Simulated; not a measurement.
Run report: NbO2, geometry relaxation (part 1 of 2)

NbO2 (6 atoms in the cell), computed with DFT PBEsol, scalar-relativistic, plane waves, PAW, no spin polarisation.

The structure was made by swapping elements on the sites of another compound; it need not be a known phase. It belongs to a series of runs on one base structure; here: V -> Nb on all its sites, cell and atoms relaxed. Figures and captions count atoms from 1; the log counts them from 0 in places.

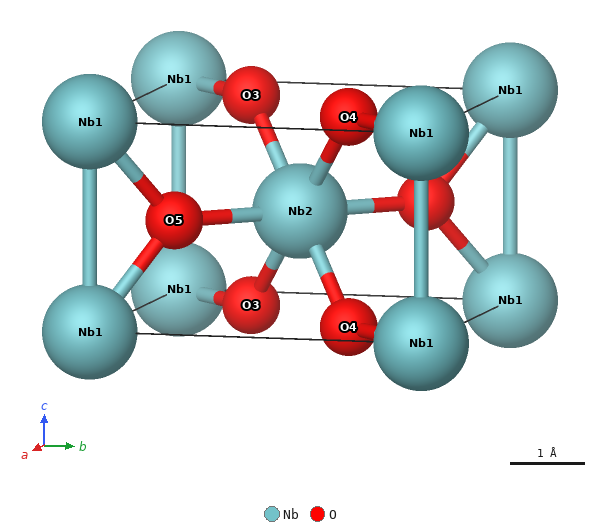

Fig. 1: The input geometry (ball-and-stick view of the cell of the calculation, seen slightly off an axis; atoms are numbered from 1 in the order of the input). Near neighbours in the crystal (not all of them lie inside the picture): Nb has 2 Nb at 2.87 Å and 6 O at 1.95 to 1.96 Å; O has 3 Nb at 1.95 to 1.96 Å.

## Input file
```yaml
crystal:
  lattice:
    - [4.6466751399, 0.0, 0.0]
    - [0.0, 4.6466751399, 0.0]
    - [0.0, 0.0, 2.8702051907]
  atoms:
    - { symbol: Nb, position: [0.0, 0.0, 0.0] }
    - { symbol: Nb, position: [0.5, 0.5, 0.5] }
    - { symbol: O, position: [0.298898582, 0.298898582, 0.0] }
    - { symbol: O, position: [0.701101418, 0.701101418, 0.0] }
    - { symbol: O, position: [0.798898582, 0.201101418, 0.5] }
    - { symbol: O, position: [0.201101418, 0.798898582, 0.5] }
basis:
  ecutwfc: 420
kpoints:
  mp_grid: { grid: [4, 4, 8] }
hamiltonian:
  xc: pbesol
scf:
  occupations: { method: gaussian, width: 0.1 }
output:
  forces: true
  stress: true
  eigenvalues: true
relax:
  adjacent_minimum: "off"
  f_tol: 0.05
  max_steps: 60
  cell: { stress_tol: 0.5 }
```

Machine: 1 thread of Arm Neoverse V2, 112 GiB of memory available, shared host.

Launch command:
```bash
dft run input.yaml --threads 1 --pin off --max-ram 2560MiB --backend cpu --events-out ev --progress --plain --runs-dir out
```

## What the program printed
```
Engine: dft, aarch64-unknown-linux-gnu
Pseudopotentials: kind: paw
Pseudopotential: Nb, paw, valence charge 13, recommended cutoff 420 eV (normal), Nb.paw
Pseudopotential: O, paw, valence charge 6, recommended cutoff 420 eV (normal), O.paw
Functional definition: PBEsol
  exchange = pbesol_x
  correlation = pbesol_c
Crystal: 6 atoms, lattice volume = 61.972 Å³
Basis set: ecut = 420 eV, 1185 PW (Γ), exchange–correlation on 64×64×40 points (8 copies of the dense FFT grid, shifted against one another)
Bands: 31, of which v1, the nominal top of the filled ones, is band 25 counted from 1 (24 counted from 0)
Symmetry: 16 space group operations
Space group: P42/mnm (ITA 136), of the structure as read, at distance tolerance 4.0e-5 Å
k-points: 30 of 128
Non-local potential: Nb, projectors of the file, l = 0: 3, l = 1: 2, l = 2: 2, l = 3: 1
Non-local potential: O, projectors of the file, l = 0: 2, l = 1: 2, l = 2: 1
PAW form: soft (Blöchl's): semilocal exchange-correlation on the pseudo side does not see the compensation charge
PAW frozen core: Nb, regenerated for the run's functional, and the local potential with it (the file was generated under x = pbe(κ = 0.804, μ = 0.2195149727645171), c = pbe(β = 0.06672455060314922))
PAW frozen core: O, regenerated for the run's functional, and the local potential with it (the file was generated under x = pbe(κ = 0.804, μ = 0.2195149727645171), c = pbe(β = 0.06672455060314922))
PAW one-centre angular grid: Nb, 590 points (default); XC on 64 Gauss nodes
PAW one-centre angular grid: O, 110 points (default); XC on 64 Gauss nodes
Initial density: superposition of atomic densities (neutral atoms: chi_scale 0, normalization atom), corrected by the library's trained network
Initial wavefunctions: pseudopotential atomic-orbital guess
Functional: x = pbesol(κ = 0.804, μ = 0.12345679012345678), c = pbesol(β = 0.046)
SCF iter   1: F=—  HF=-11238.508899 eV  |F-HF|=—  |Δ(HF+E_count)|=         —  Δρ=2.11e-2  dr2=1.64e-1  ethr=1.77e-3  ⟨swp⟩=5.6  Hψ=3997  notcnv=0
preconditioner: auto → LDOS  [metal: Δε(μ)=0.042 eV  Ē_g=11.590 eV  σ=0.100 eV  W_gap=0.22  n_scr=18 (ndim 8)  ℏωp=27.5 eV  f_vac=0.021  D(μ)=5.53/eV (n_scr^D=66)  β→1.0]
SCF iter   2: F=—  HF=-11238.473473 eV  |F-HF|=—  |Δ(HF+E_count)|=   3.54e-2  Δρ=1.11e-2  dr2=3.79e-2  ethr=3.29e-4  ⟨swp⟩=2.1  Hψ=1822  notcnv=0  defer=26
SCF iter   3: F=—  HF=-11238.463681 eV  |F-HF|=—  |Δ(HF+E_count)|=   9.79e-3  Δρ=1.66e-3  dr2=1.31e-3  ethr=7.58e-5  ⟨swp⟩=2.0  Hψ=1530  notcnv=0  defer=26
SCF iter   4: F=—  HF=-11238.463603 eV  |F-HF|=—  |Δ(HF+E_count)|=   7.85e-5  Δρ=2.95e-4  dr2=4.04e-5  ethr=2.62e-6  ⟨swp⟩=2.0  Hψ=1352  notcnv=0  defer=26
SCF iter   5: F=—  HF=-11238.463688 eV  |F-HF|=—  |Δ(HF+E_count)|=   8.53e-5  Δρ=7.75e-5  dr2=2.27e-6  ethr=8.08e-8  ⟨swp⟩=2.0  Hψ=1430  notcnv=0  defer=26
SCF iter   6: F=—  HF=-11238.463689 eV  |F-HF|=—  |Δ(HF+E_count)|=   1.26e-6  Δρ=2.63e-5  dr2=4.00e-7  ethr=4.54e-9  ⟨swp⟩=2.5  Hψ=1601  notcnv=0  defer=26
SCF iter   7: F=-11238.463689 eV  HF=-11238.463689 eV  |F-HF|=1.51e-8  |Δ(HF+E_count)|=   3.68e-8  Δρ=6.90e-6  dr2=2.14e-8  ethr=2.00e-10  ⟨swp⟩=8.2  Hψ=3538  notcnv=0
SCF 1 converged in 7 iterations: F = -11238.463689 eV  dr2 = 2.14e-8
  greatest PAW one-centre occupation: 0.998 electrons in one spin orbital (limit 2), on the Nb atom at site 1 (counted from 0), in its partial waves of l = 0
relax step   1: F+E_penalty+E_count = -11238.46368939 eV  Δ(F+E_penalty+E_count) = +0.000e0 eV  max|allowed force component| = 9.559e-1 eV/Å  Δτ_max = 0.0000 Å  P = +42.879 GPa  Ω = 61.972 Å³  (7 SCF iters, dr2 threshold 1.00e-7 eV, accepted)
Crystal: 6 atoms, lattice volume = 69.804 Å³
Basis set: ecut = 420 eV, 1365 PW (Γ), exchange–correlation on 64×64×40 points (8 copies of the dense FFT grid, shifted against one another)
Initial density: handed on by an earlier stage of this run
Initial wavefunctions: those handed on with the density
iter 1 solved again at ethr=5.81e-4 eV; its pass at ethr=3.10e-3 eV (dr2=2.90e-1 eV) is discarded
SCF iter   1: F=—  HF=-11239.541677 eV  |F-HF|=—  |Δ(HF+E_count)|=         —  Δρ=2.39e-2  dr2=2.92e-1  ethr=5.81e-4  ⟨swp⟩=1.0  Hψ=5256  notcnv=0
preconditioner: auto → LDOS  [metal: Δε(μ)=0.076 eV  Ē_g=10.587 eV  σ=0.100 eV  W_gap=0.40  n_scr=18 (ndim 8)  ℏωp=25.9 eV  f_vac=0.047  D(μ)=3.87/eV (n_scr^D=38)  β→1.0]
SCF iter   2: F=—  HF=-11239.491195 eV  |F-HF|=—  |Δ(HF+E_count)|=   5.05e-2  Δρ=1.90e-2  dr2=1.50e-1  ethr=5.81e-4  ⟨swp⟩=2.8  Hψ=1819  notcnv=0
SCF iter   3: F=—  HF=-11239.454781 eV  |F-HF|=—  |Δ(HF+E_count)|=   3.64e-2  Δρ=1.73e-3  dr2=1.94e-3  ethr=3.00e-4  ⟨swp⟩=2.0  Hψ=1669  notcnv=0  defer=16
SCF iter   4: F=—  HF=-11239.454953 eV  |F-HF|=—  |Δ(HF+E_count)|=   1.73e-4  Δρ=4.52e-4  dr2=1.45e-4  ethr=3.87e-6  ⟨swp⟩=2.0  Hψ=1418  notcnv=0  defer=16
SCF iter   5: F=—  HF=-11239.455030 eV  |F-HF|=—  |Δ(HF+E_count)|=   7.69e-5  Δρ=1.01e-4  dr2=4.66e-6  ethr=2.90e-7  ⟨swp⟩=2.0  Hψ=1568  notcnv=0  defer=16
SCF iter   6: F=-11239.455031 eV  HF=-11239.455031 eV  |F-HF|=3.12e-8  |Δ(HF+E_count)|=   1.44e-6  Δρ=1.62e-5  dr2=1.08e-7  ethr=1.20e-9  ⟨swp⟩=8.2  Hψ=4310  notcnv=0
SCF 2 converged in 6 iterations: F = -11239.455031 eV  dr2 = 1.08e-7
relax step   2: F+E_penalty+E_count = -11239.45503142 eV  Δ(F+E_penalty+E_count) = -9.913e-1 eV  max|allowed force component| = 3.877e-1 eV/Å  Δτ_max = 0.0177 Å  P = +0.311 GPa  Ω = 69.804 Å³  energy of the carried Pulay correction = -3.644e-2 eV  (6 SCF iters, dr2 threshold 6.00e-7 eV, accepted)
Crystal: 6 atoms, lattice volume = 69.994 Å³
Basis set: ecut = 420 eV, 1373 PW (Γ), exchange–correlation on 64×64×40 points (8 copies of the dense FFT grid, shifted against one another)
iter 1 solved again at ethr=2.93e-5 eV; its pass at ethr=3.10e-3 eV (dr2=1.46e-2 eV) is discarded
SCF iter   1: F=—  HF=-11239.512338 eV  |F-HF|=—  |Δ(HF+E_count)|=         —  Δρ=7.06e-3  dr2=1.51e-2  ethr=2.93e-5  ⟨swp⟩=1.7  Hψ=5459  notcnv=0
preconditioner: auto → LDOS  [metal: Δε(μ)=0.003 eV  Ē_g=10.564 eV  σ=0.100 eV  W_gap=0.02  n_scr=22 (ndim 8)  ℏωp=25.9 eV  f_vac=0.038  D(μ)=2.85/eV (n_scr^D=22)  β→1.0]
SCF iter   2: F=—  HF=-11239.508948 eV  |F-HF|=—  |Δ(HF+E_count)|=   3.39e-3  Δρ=2.13e-3  dr2=1.68e-3  ethr=2.93e-5  ⟨swp⟩=2.1  Hψ=1654  notcnv=0
SCF iter   3: F=—  HF=-11239.508399 eV  |F-HF|=—  |Δ(HF+E_count)|=   5.49e-4  Δρ=3.16e-4  dr2=4.31e-5  ethr=3.36e-6  ⟨swp⟩=2.0  Hψ=1677  notcnv=0
SCF iter   4: F=—  HF=-11239.508374 eV  |F-HF|=—  |Δ(HF+E_count)|=   2.52e-5  Δρ=7.73e-5  dr2=2.08e-6  ethr=8.62e-8  ⟨swp⟩=2.0  Hψ=1574  notcnv=0
SCF iter   5: F=-11239.508374 eV  HF=-11239.508375 eV  |F-HF|=3.67e-7  |Δ(HF+E_count)|=   7.38e-7  Δρ=3.44e-5  dr2=5.31e-7  ethr=1.20e-9  ⟨swp⟩=5.6  Hψ=3801  notcnv=0
SCF 3 converged in 5 iterations: F = -11239.508374 eV  dr2 = 5.31e-7
relax step   3: F+E_penalty+E_count = -11239.50837449 eV  Δ(F+E_penalty+E_count) = -5.334e-2 eV  max|allowed force component| = 2.363e-1 eV/Å  Δτ_max = 0.0295 Å  P = -1.266 GPa  Ω = 69.994 Å³  energy of the carried Pulay correction = -3.727e-2 eV  (5 SCF iters, dr2 threshold 6.00e-7 eV, accepted)
Crystal: 6 atoms, lattice volume = 69.536 Å³
iter 1 solved again at ethr=1.08e-5 eV; its pass at ethr=3.10e-3 eV (dr2=5.41e-3 eV) is discarded
SCF iter   1: F=—  HF=-11239.529443 eV  |F-HF|=—  |Δ(HF+E_count)|=         —  Δρ=3.86e-3  dr2=5.56e-3  ethr=1.08e-5  ⟨swp⟩=2.4  Hψ=4717  notcnv=0
preconditioner: auto → LDOS  [insulator: Δε(μ)=0.150 eV  Ē_g=10.599 eV  σ=0.100 eV  W_gap=0.62  n_scr=22 (ndim 8)  ℏωp=26.0 eV  f_vac=0.036  D(μ)=2.97/eV (n_scr^D=22)  ε∞_Penn≈7.0  β→1.0]
SCF iter   2: F=—  HF=-11239.528432 eV  |F-HF|=—  |Δ(HF+E_count)|=   1.01e-3  Δρ=1.29e-3  dr2=6.16e-4  ethr=1.08e-5  ⟨swp⟩=2.0  Hψ=1434  notcnv=0
SCF iter   3: F=—  HF=-11239.528259 eV  |F-HF|=—  |Δ(HF+E_count)|=   1.73e-4  Δρ=3.76e-4  dr2=6.82e-5  ethr=1.23e-6  ⟨swp⟩=2.0  Hψ=1434  notcnv=0
SCF iter   4: F=—  HF=-11239.528258 eV  |F-HF|=—  |Δ(HF+E_count)|=   1.68e-6  Δρ=6.04e-5  dr2=1.42e-6  ethr=1.36e-7  ⟨swp⟩=2.0  Hψ=1369  notcnv=0
SCF iter   5: F=-11239.528257 eV  HF=-11239.528257 eV  |F-HF|=2.12e-8  |Δ(HF+E_count)|=   3.17e-7  Δρ=1.56e-5  dr2=1.03e-7  ethr=1.20e-9  ⟨swp⟩=5.4  Hψ=3815  notcnv=0
the search or the solves at the SCF's close seem to have found levels that the self-consistency loop had missed (the run counts 1). By its estimate they hold under 1e-12 electrons; where the run keeps them, the occupations were computed again with them
SCF 4 converged in 5 iterations: F = -11239.528257 eV  dr2 = 1.03e-7
relax step   4: F+E_penalty+E_count = -11239.52825745 eV  Δ(F+E_penalty+E_count) = -1.988e-2 eV  max|allowed force component| = 3.858e-2 eV/Å  Δτ_max = 0.0194 Å  P = -0.140 GPa  Ω = 69.536 Å³  energy of the carried Pulay correction = -3.527e-2 eV  (5 SCF iters, dr2 threshold 6.00e-7 eV, accepted)
Crystal: 6 atoms, lattice volume = 69.453 Å³
iter 1 solved again at ethr=1.08e-6 eV; its pass at ethr=3.10e-3 eV (dr2=5.42e-4 eV) is discarded
SCF iter   1: F=—  HF=-11239.530010 eV  |F-HF|=—  |Δ(HF+E_count)|=         —  Δρ=1.52e-3  dr2=6.62e-4  ethr=1.08e-6  ⟨swp⟩=3.2  Hψ=5383  notcnv=0
preconditioner: auto → LDOS  [insulator: Δε(μ)=0.150 eV  Ē_g=10.586 eV  σ=0.100 eV  W_gap=0.54  n_scr=22 (ndim 8)  ℏωp=26.0 eV  f_vac=0.037  D(μ)=2.64/eV (n_scr^D=22)  ε∞_Penn≈7.0  β→1.0]
SCF iter   2: F=—  HF=-11239.529887 eV  |F-HF|=—  |Δ(HF+E_count)|=   1.23e-4  Δρ=3.42e-4  dr2=4.67e-5  ethr=1.08e-6  ⟨swp⟩=2.0  Hψ=1615  notcnv=0
SCF iter   3: F=—  HF=-11239.529902 eV  |F-HF|=—  |Δ(HF+E_count)|=   1.45e-5  Δρ=6.13e-5  dr2=1.85e-6  ethr=9.34e-8  ⟨swp⟩=2.0  Hψ=1651  notcnv=0
SCF iter   4: F=-11239.529901 eV  HF=-11239.529901 eV  |F-HF|=1.25e-9  |Δ(HF+E_count)|=   5.60e-7  Δρ=1.22e-5  dr2=4.98e-8  ethr=1.20e-9  ⟨swp⟩=5.2  Hψ=3728  notcnv=0
SCF 5 converged in 4 iterations: F = -11239.529901 eV  dr2 = 4.98e-8
relax step   5: F+E_penalty+E_count = -11239.52990130 eV  Δ(F+E_penalty+E_count) = -1.644e-3 eV  max|allowed force component| = 1.296e-3 eV/Å  Δτ_max = 0.0072 Å  P = -0.037 GPa  Ω = 69.453 Å³  energy of the carried Pulay correction = -3.490e-2 eV  (4 SCF iters, dr2 threshold 6.00e-7 eV, accepted)
Basis set: ecut = 420 eV, 1373 PW (Γ), exchange–correlation on 72×72×40 points (8 copies of the dense FFT grid, shifted against one another)
Initial wavefunctions: pseudopotential atomic-orbital guess (no wavefunctions were taken with the density)
iter 1 solved again at ethr=7.33e-7 eV; its pass at ethr=3.10e-3 eV (dr2=3.66e-4 eV) is discarded
SCF iter   1: F=—  HF=-11239.606458 eV  |F-HF|=—  |Δ(HF+E_count)|=         —  Δρ=1.75e-3  dr2=3.59e-4  ethr=7.33e-7  ⟨swp⟩=2.5  Hψ=5926  notcnv=0
preconditioner: auto → LDOS  [insulator: Δε(μ)=0.150 eV  Ē_g=10.586 eV  σ=0.100 eV  W_gap=0.54  n_scr=22 (ndim 8)  ℏωp=26.0 eV  f_vac=0.036  D(μ)=2.66/eV (n_scr^D=22)  ε∞_Penn≈7.0  β→1.0]
SCF iter   2: F=—  HF=-11239.606972 eV  |F-HF|=—  |Δ(HF+E_count)|=   5.15e-4  Δρ=9.09e-4  dr2=3.78e-4  ethr=7.18e-7  ⟨swp⟩=2.0  Hψ=1443  notcnv=0
SCF iter   3: F=—  HF=-11239.606878 eV  |F-HF|=—  |Δ(HF+E_count)|=   9.47e-5  Δρ=1.63e-4  dr2=7.77e-6  ethr=7.18e-7  ⟨swp⟩=2.0  Hψ=1423  notcnv=0
SCF iter   4: F=—  HF=-11239.606816 eV  |F-HF|=—  |Δ(HF+E_count)|=   6.18e-5  Δρ=1.59e-5  dr2=5.91e-8  ethr=1.55e-8  ⟨swp⟩=2.0  Hψ=1419  notcnv=0
SCF iter   5: F=—  HF=-11239.606818 eV  |F-HF|=—  |Δ(HF+E_count)|=   2.41e-6  Δρ=1.50e-6  dr2=5.88e-10  ethr=1.20e-11  ⟨swp⟩=5.4  Hψ=3715  notcnv=0
SCF iter   6: F=-11239.606818 eV  HF=-11239.606818 eV  |F-HF|=0.00e0  |Δ(HF+E_count)|=  2.75e-10  Δρ=2.63e-7  dr2=2.99e-11  ethr=1.18e-12  ⟨swp⟩=2.0  Hψ=2899  notcnv=0
SCF 6 converged in 6 iterations: F = -11239.606818 eV  dr2 = 2.99e-11
relax step   6: F+E_penalty+E_count = -11239.60681817 eV  Δ(F+E_penalty+E_count) = -7.692e-2 eV  max|allowed force component| = 1.593e-3 eV/Å  Δτ_max = 0.0000 Å  P = +1.581 GPa  Ω = 69.453 Å³  stress off target by 1.95e0 GPa  SCF on the basis re-selected at this cell (its energy is not comparable with the rows above)  (6 SCF iters)
basis re-selected at this cell: Δ(F+E_penalty+E_count) = -7.692e-2 eV, ΔP = +1.617 GPa vs the last step (what re-selecting the basis moved, of the pressure what is left beyond the Pulay correction that the steps carried, after the strain that the cell walked since its last selection, with what the two solves' SCF thresholds leave and, on support functions, any second-order correction that the steps lacked; it is no measure of the basis error at this ecutwfc). The dense FFT grid was sized anew with the basis: this SCF ran on 36×36×20 points, the steps before it on 32×32×20, so part of this shift can come from that change (see relax.cell in the input reference). This SCF's stress stands 1.95e0 GPa from its target on what of the cell is left free (relax.cell.stress_tol is 5.00e-1 GPa) and its largest allowed force component is 1.59e-3 eV/Å (relax.f_tol is 5.00e-2 eV/Å): not within both, so this SCF does not close the relaxation
Crystal: 6 atoms, lattice volume = 69.900 Å³
Basis set: ecut = 420 eV, 1413 PW (Γ), exchange–correlation on 72×72×40 points (8 copies of the dense FFT grid, shifted against one another)
iter 1 solved again at ethr=2.66e-6 eV; its pass at ethr=3.10e-3 eV (dr2=1.33e-3 eV) is discarded
SCF iter   1: F=—  HF=-11239.607813 eV  |F-HF|=—  |Δ(HF+E_count)|=         —  Δρ=1.56e-3  dr2=1.22e-3  ethr=2.66e-6  ⟨swp⟩=2.5  Hψ=5088  notcnv=0
preconditioner: auto → LDOS  [insulator: Δε(μ)=0.156 eV  Ē_g=10.524 eV  σ=0.100 eV  W_gap=0.52  n_scr=22 (ndim 8)  ℏωp=25.9 eV  f_vac=0.039  D(μ)=2.45/eV (n_scr^D=10)  ε∞_Penn≈7.1  β→1.0]
SCF iter   2: F=—  HF=-11239.607751 eV  |F-HF|=—  |Δ(HF+E_count)|=   6.21e-5  Δρ=1.53e-3  dr2=1.12e-3  ethr=2.44e-6  ⟨swp⟩=2.4  Hψ=1695  notcnv=0
SCF iter   3: F=—  HF=-11239.607470 eV  |F-HF|=—  |Δ(HF+E_count)|=   2.82e-4  Δρ=1.32e-4  dr2=8.71e-6  ethr=2.25e-6  ⟨swp⟩=2.0  Hψ=1403  notcnv=0
SCF iter   4: F=—  HF=-11239.607413 eV  |F-HF|=—  |Δ(HF+E_count)|=   5.61e-5  Δρ=2.86e-5  dr2=3.67e-7  ethr=1.20e-9  ⟨swp⟩=3.8  Hψ=4296  notcnv=0
SCF iter   5: F=-11239.607414 eV  HF=-11239.607414 eV  |F-HF|=9.09e-9  |Δ(HF+E_count)|=   1.49e-7  Δρ=5.61e-6  dr2=1.27e-8  ethr=7.34e-10  ⟨swp⟩=2.0  Hψ=3218  notcnv=0
SCF 7 converged in 5 iterations: F = -11239.607414 eV  dr2 = 1.27e-8
relax step   7: F+E_penalty+E_count = -11239.60741360 eV  Δ(F+E_penalty+E_count) = -5.954e-4 eV  max|allowed force component| = 2.944e-3 eV/Å  Δτ_max = 0.0020 Å  P = -0.188 GPa  Ω = 69.900 Å³  energy of the carried Pulay correction = -2.008e-3 eV  (5 SCF iters, dr2 threshold 6.00e-7 eV, accepted)
iter 1 solved again at ethr=1.16e-8 eV; its pass at ethr=3.10e-3 eV (dr2=5.81e-6 eV) is discarded
SCF iter   1: F=—  HF=-11239.609279 eV  |F-HF|=—  |Δ(HF+E_count)|=         —  Δρ=1.27e-4  dr2=6.29e-7  ethr=1.16e-8  ⟨swp⟩=4.0  Hψ=6913  notcnv=0
preconditioner: auto → LDOS  [insulator: Δε(μ)=0.156 eV  Ē_g=10.529 eV  σ=0.100 eV  W_gap=0.52  n_scr=22 (ndim 8)  ℏωp=25.9 eV  f_vac=0.038  D(μ)=2.45/eV (n_scr^D=10)  ε∞_Penn≈7.0  β→1.0]
SCF iter   2: F=—  HF=-11239.609282 eV  |F-HF|=—  |Δ(HF+E_count)|=   2.70e-6  Δρ=2.83e-5  dr2=3.71e-7  ethr=1.26e-9  ⟨swp⟩=2.0  Hψ=1442  notcnv=0
SCF iter   3: F=—  HF=-11239.609282 eV  |F-HF|=—  |Δ(HF+E_count)|=   1.28e-7  Δρ=1.14e-5  dr2=5.75e-8  ethr=7.41e-10  ⟨swp⟩=2.0  Hψ=1434  notcnv=0
SCF iter   4: F=-11239.609282 eV  HF=-11239.609282 eV  |F-HF|=2.87e-10  |Δ(HF+E_count)|=   3.43e-8  Δρ=2.88e-6  dr2=3.69e-9  ethr=1.20e-11  ⟨swp⟩=3.5  Hψ=3612  notcnv=0
SCF 8 converged in 4 iterations: F = -11239.609282 eV  dr2 = 3.69e-9
  greatest PAW one-centre occupation: 0.998 electrons in one spin orbital (limit 2), on the Nb atom at site 0 (counted from 0), in its partial waves of l = 0
relax step   8: F+E_penalty+E_count = -11239.60928173 eV  Δ(F+E_penalty+E_count) = -1.868e-3 eV  max|allowed force component| = 2.895e-3 eV/Å  Δτ_max = 0.0000 Å  P = -0.176 GPa  Ω = 69.900 Å³  stress off target by 2.71e-1 GPa  SCF on the basis re-selected at this cell (its energy is not comparable with the rows above)  (4 SCF iters)
```

The PBEsol cell relaxation behind this (6 atoms in its input) took 25 s of wall time on one thread of Arm Neoverse V2. The machine was shared, and the program was a development build.
